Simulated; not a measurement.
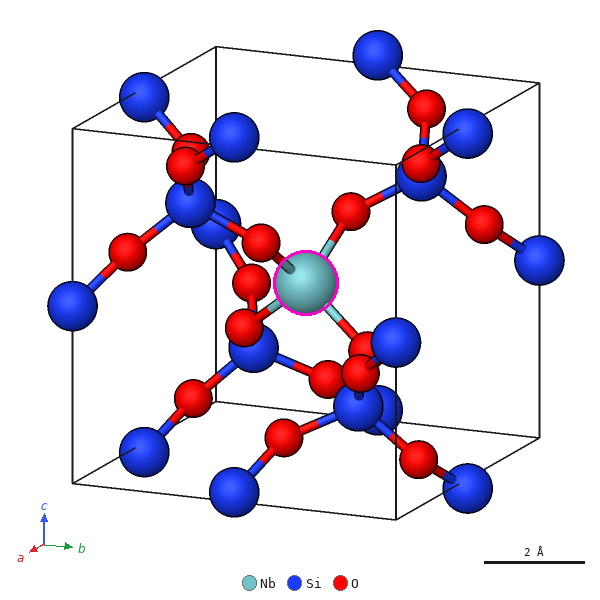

Drawn in the ball-and-stick manner and seen slightly off an axis. The frame is the supercell; atoms at its boundary are shown with their periodic copies. The host is SiO2, in a cell of 24 sites, and the cell is neutral. A ring marks the defect's site.

Describe the defect.

Niobium on a silicon site (a substitutional impurity). It is bonded to four O in a tetrahedral arrangement at about 1.9 Å.

Method used: unnamed code, DFT PBE, scalar-relativistic, plane waves, PAW. It ran with a plane-wave cutoff of 420 eV, k-points on a 2×2×2 grid, Gaussian smearing of 0.02 eV, collinear spins.

Is there a net moment in the defective cell?

Yes, 1.0 μB in the cell.

The atoms were relaxed in the host's cell with DFT PBE, scalar-relativistic, plane waves, PAW.

A run of the PBE relaxation behind this (24 atoms in its input) took 12 s on 8 threads of Arm Neoverse V2, with a peak memory of 0.73 GiB. The machine was shared, so the time is rough. The program was a development build.
